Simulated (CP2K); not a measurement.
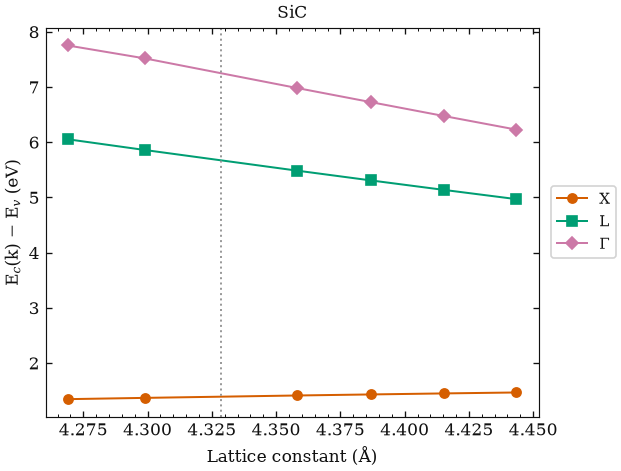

Lowest conduction level at each named k point, counted from the valence-band top at Γ. One run is left out (dotted line).

System: zincblende SiC, space group F-43m (No. 216), 2 atoms in the primitive cell. The cell is scaled uniformly. Method: PBEsol, POTENTIAL_UZH Si GTH-PBE-q4, C GTH-PBE-q4; TZVP-MOLOPT-PBE-GTH basis, no spin polarisation, no spin-orbit coupling, 10×10×10 k mesh (CP2K).

| cell | X (eV) | L (eV) | Γ (eV) |
| --- | --- | --- | --- |
| a = 4.269 Å | 1.35 | 6.05 | 7.75 |
| a = 4.299 Å | 1.37 | 5.86 | 7.52 |
| a = 4.358 Å | 1.41 | 5.49 | 6.98 |
| a = 4.387 Å | 1.43 | 5.31 | 6.73 |
| a = 4.415 Å | 1.45 | 5.14 | 6.47 |
| a = 4.443 Å | 1.47 | 4.97 | 6.23 |

> Estimate the values at a = 4.329 Å.

Fits through the other points against the logarithm of the volume give 1.39 eV at X (a straight line), 5.67 eV at L (a straight line) and 7.24 eV at Γ (a parabola). The run itself gives 1.39, 5.67 and 7.25 eV, within 0.01 eV of the estimates.

> Which of these conduction levels is lowest, and does that change?

The lowest is the one at X, over the whole range, so among these points the gap stays indirect.

> What are the deformation potentials dE/d ln V?

Straight lines against ln V have slopes of +1.0 eV at X, −9.0 eV at L and −12.8 eV at Γ.

The potentials were made for another functional. The basis of atomic orbitals isn't converged, which shifts gaps and empty levels. LDA, GGA and most meta-GGA functionals understate gaps.

Time and hardware: 7 timed runs behind this (PBEsol single point; inputs of 2 atoms) took 26 to 50 s of wall time each (median 44 s), on 2 threads of Arm Neoverse V1. Launch command: `OMP_NUM_THREADS=2 cp2k.psmp -i sic_eos.inp -o sic_eos.out`. The hosts were shared with other jobs.
